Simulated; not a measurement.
Consider GaP.

```cif
data_structure
_symmetry_space_group_name_H-M 'P 1'
_symmetry_Int_Tables_number 1
_cell_length_a 6.2325
_cell_length_b 3.4215
_cell_length_c 7.5375
_cell_angle_alpha 90.000
_cell_angle_beta 105.999
_cell_angle_gamma 90.000
_cell_volume 154.51
loop_
_atom_site_label
_atom_site_type_symbol
_atom_site_fract_x
_atom_site_fract_y
_atom_site_fract_z
_atom_site_occupancy
Ga1 Ga 0.93598 0.50000 0.30794 1
Ga2 Ga 0.43598 0.00000 0.30794 1
Ga3 Ga 0.06402 0.50000 0.69206 1
Ga4 Ga 0.56402 0.00000 0.69206 1
P1 P 0.55804 0.50000 0.17411 1
P2 P 0.05804 0.00000 0.17411 1
P3 P 0.44196 0.50000 0.82589 1
P4 P 0.94196 0.00000 0.82589 1
```

Space group C2/m; a structure from a database of computed crystals, not necessarily the ambient phase; changed on purpose from its base cell (strain +e along x and -e along y -0.0233, strain +e along z and -e/2 along x and y +0.1500); not relaxed (largest force 1.4 eV/Å); computed pressure about 6 GPa in this cell; PAW files of the earlier set (soft_1).

All numbers below come from DFT LDA, scalar-relativistic, plane waves, PAW.

Question: Predict the valence pseudo-density and electron localisation function between the atoms.

Answer: Ga–P (2.29 Å): ρ at the midpoint is about 0.6 e/Å³; the ELF peaks at about 0.90 in the valence shell of P, 0.8 Å from its nucleus, and is about 0.75 at the midpoint.

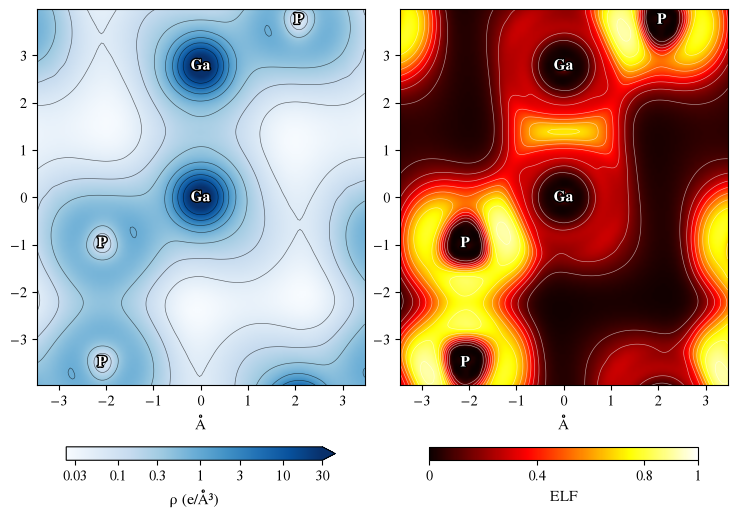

Computed valence pseudo-density and electron localisation function on the (010) plane of the conventional cell, in this order. 

Core electrons are frozen (PAW), and the valence fields are smoothed inside the atomic spheres.

Cost: the LDA single point behind this (4 atoms in its input) took 24 s of wall time on one thread of Intel Xeon Platinum 8259CL (Skylake/Cascade Lake), with a peak memory of 0.56 GiB. The command was `dft run input.yaml --threads 1 --pin off --max-ram 2048MiB --backend cpu --events-out ev --progress --plain --runs-dir out`. The host was shared with other jobs. The program was a development build.
